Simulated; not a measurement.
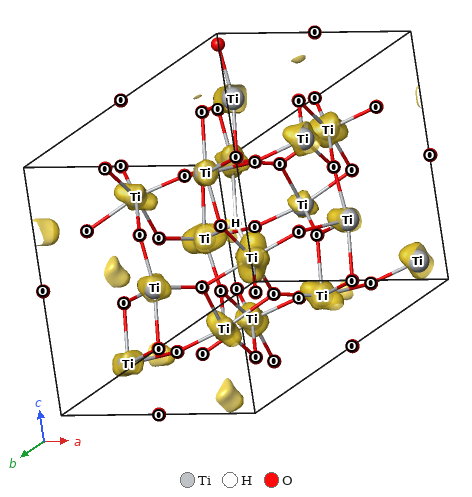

The picture shows: H on an oxygen site in TiO2 (48-site supercell, charge −1 at the neutral defect's positions). Spin density (up less down): yellow surfaces at +0.04, none at −0.04 e/Å³, in the supercell (defect at the centre) seen at an oblique angle.

Host space group Pbcn; k mesh 2×2×2, Gaussian smearing of 0.05 eV; spin-polarised; the charge is compensated by a uniform background, with no correction for the cell's size. Periodic copies of the defect are only 8.7 Å apart, so its states may overlap. The defect started at one place with small seeded moments; other sites and spin states weren't tried.

Theory: DFT PBE, scalar-relativistic, plane waves, PAW.

In a PAW calculation such maps are meaningful between the atoms, not at the nuclei.

Question: What does the spin density show?

Answer: The supercell carries 1.7 μB, not a whole number, so levels are partly filled under the smearing.
The unpaired spin is spread over 16 of the cell's 16 Ti atoms, so it isn't localised in this cell: about 20 % lies on the four atoms within 2.2 Å of the site, out of 48.
Shares are sums over atomic cells sized by the Bader volumes.
The cell has no gap at its Fermi level, so the moment rests on partly filled levels; PBE's spreading of carriers and the small cell can cause this, and an isolated defect may keep a whole moment.
Semilocal functionals often fail to trap an extra electron as a polaron in such oxides.

Run times: 4.3 min (charged defect) and 11 s (perfect supercell), on 4 threads of Arm Neoverse V1, on a shared host.
